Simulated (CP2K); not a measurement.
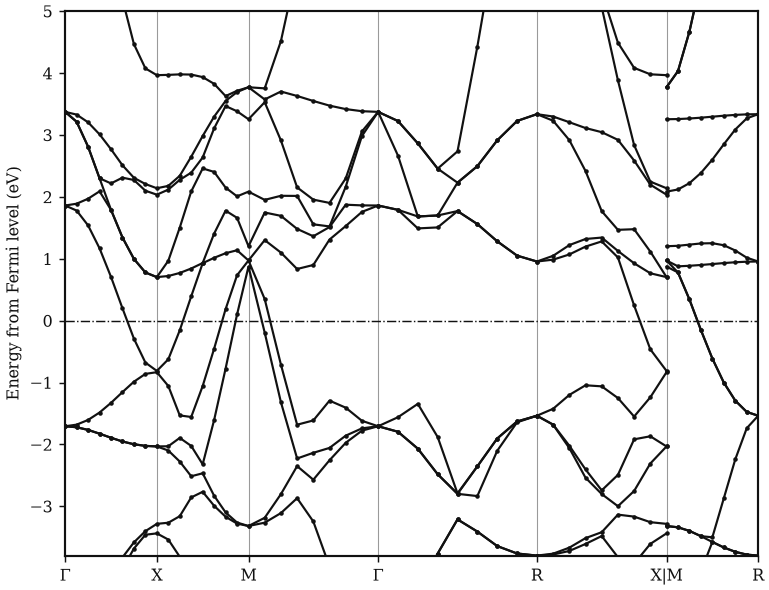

Write a caption that states what the plot shows.

Band structure of CsCl-type TiRu, space group Pm-3m (No. 221), 2 atoms in the cell (cubic a = 3.067 Å). Method: MS2, POTENTIAL_UZH Ru GTH-PBE-q16, Ti GTH-PBE-q12; TZVP-MOLOPT-PBE-GTH basis, no spin polarisation, no spin-orbit coupling, 9×9×9 k mesh, Fermi-Dirac smearing of 0.05 eV (CP2K). Energies are counted from the Fermi level.

A metal: 3 bands cross the Fermi level along this path. Bands cross the Fermi level on Γ–X, X–M, M–Γ, R–X and M–R, and not on Γ–R. At R the nearest levels lie 1.54 eV below and 0.96 eV above the Fermi level.

The potentials were made for another functional. The basis of atomic orbitals isn't converged, which shifts gaps and empty levels. Bands are joined in order of energy, so crossings between the computed points show as kinks or gaps.

Timing: the MS2 band structure behind this (2 atoms in its input) needed 2.8 min (wall time) on one thread of AMD EPYC 9R45 (Zen 5). The command was `OMP_NUM_THREADS=1 cp2k.psmp -i tiru_bands.inp -o tiru_bands.out`. The host was shared with other jobs.
